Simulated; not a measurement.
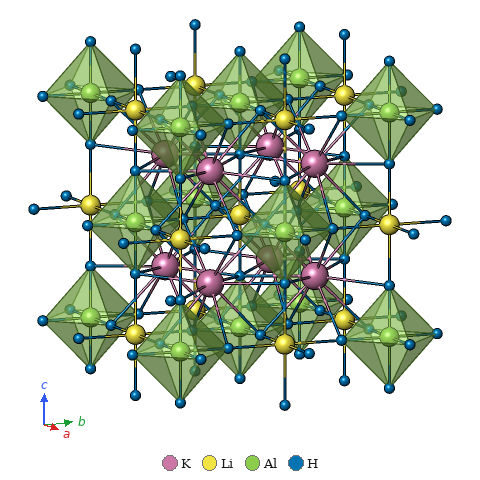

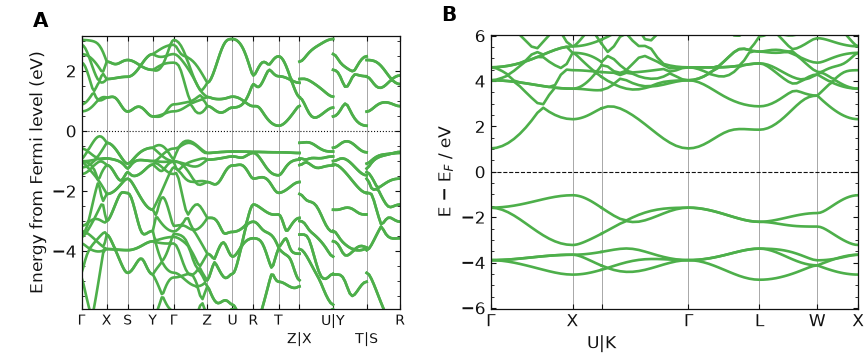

The first picture shows a structure, the second two computed band structures of different materials (energies from the Fermi level, put mid-gap where there is a gap). The structure was calculated with DFT LDA, scalar-relativistic, plane waves, PAW, no spin polarisation.

### Which plot belongs to the structure shown?

B. The structure is K2LiAlH6, space group Fm-3m (No. 225), 10 atoms in the cell, and the calculation gives a gap of 2.1 eV. The other plot: A is FeSe2, space group Pnnm (No. 58), 6 atoms in the cell (PBE, no spin polarisation, gap 0.3 eV).

Cost: of two timed runs behind this, the shorter took 27 s of wall time and the longer 7.7 min, on 1 to 2 threads of Arm Neoverse V2 or Intel Xeon at 2.5 GHz (Skylake/Cascade Lake). Shared hosts; development build.
